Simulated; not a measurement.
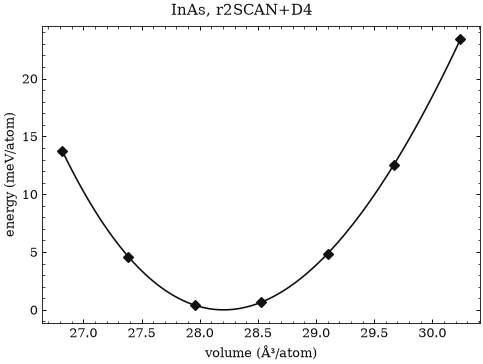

The picture above shows the energy against volume for InAs, space group P6_3mc (No. 186).

Starting cell:
```yaml
crystal:
  lattice:
    - [4.31140, 0.00000, 0.00000]
    - [-2.15570, 3.73378, 0.00000]
    - [0.00000, 0.00000, 7.08879]
  atoms:
    - { symbol: In, position: [0.33333, 0.66667, 0.00059] }
    - { symbol: In, position: [0.66667, 0.33333, 0.50059] }
    - { symbol: As, position: [0.33333, 0.66667, 0.37491] }
    - { symbol: As, position: [0.66667, 0.33333, 0.87491] }
```

Calculation: plane-wave DFT, no spin polarisation; energies at scaled volumes of the given cell, shape and fractions fixed, counted from the fit's minimum, third-order Birch-Murnaghan fit. Level: r2SCAN with D4.

```json
{"setting": "k mesh", "value": "7×7×4"}
{"setting": "occupations", "value": "Fermi–Dirac"}
{"setting": "smearing width", "value": "0.05 eV"}
{"setting": "potentials", "value": "built-in PAW"}
{"setting": "wave cutoff", "value": "500 eV"}
{"setting": "density cutoff", "value": "2000 eV"}
```

This calculation gives: equilibrium volume 28.21 Å³/atom and bulk modulus 58.5 GPa.

Now the level changes from r2SCAN with D4 to PBEsol with D4. The second calculation uses wave cutoff 420.0 eV. How do these quantities change?

The equilibrium volume falls from 28.21 to 27.66 Å³/atom (−1.9 %) and the bulk modulus hardly changes (58.5 and 58.6 GPa).

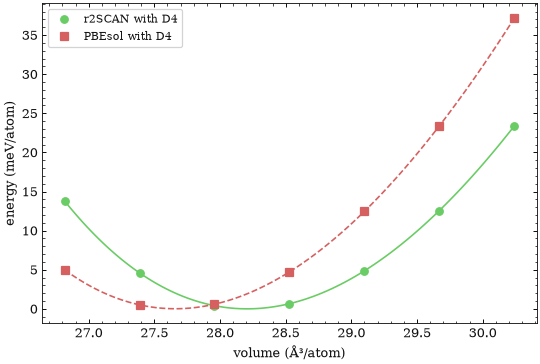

The two results together.

For both, limits of the calculation: the atomic fractions, and in a volume scan the shape, are frozen while scaling, which makes layered, chain and framework solids too stiff.

V0 and the bulk modulus come from third-order Birch–Murnaghan fits.

Wall time of the runs with 4 atoms in the input: PBEsol+D4 single point (7 runs), 2.2 to 3.4 s each; r2SCAN+D4 single point (7 runs), 5.4 to 7 s each; PBEsol+D4 equation of state, 19 s; r2SCAN+D4 equation of state, 41 s. They ran on 2 threads of Intel Xeon Platinum 8581C (Emerald Rapids). The times give a sense of scale, and aren't a controlled comparison. The hosts were shared with other jobs. The program was a development build.
